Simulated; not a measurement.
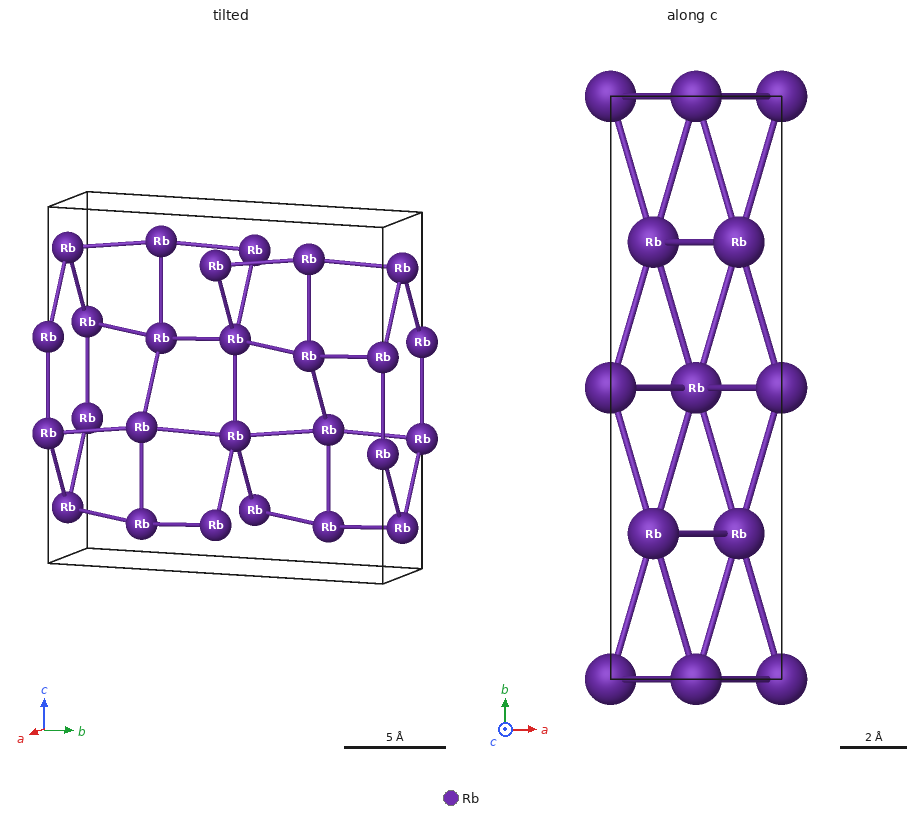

The image is a ball-and-stick drawing of a crystal, viewed slightly off an axis and along the c axis. The outline marks the conventional unit cell.

Cell constants: a = 5.260 Å, b = 17.934 Å, c = 17.957 Å, α = 90.00°, β = 90.00°, γ = 90.00°.

What is the cell content?

16 (rubidium), counting shared atoms by their share.

What are the crystal system and the lattice centring?

Face-centred orthorhombic.

Determine the space group.

Fddd (No. 70), with Rb on 16g.

The structure was taken from a structure listed in the Materials Project. The cell was then strained or its atoms displaced on purpose. An electronic-structure calculation with the program was run on it.

The PBE single point behind this (4 atoms in its input) took 45 s of wall time on one thread (processor not recorded). The program was a development build.
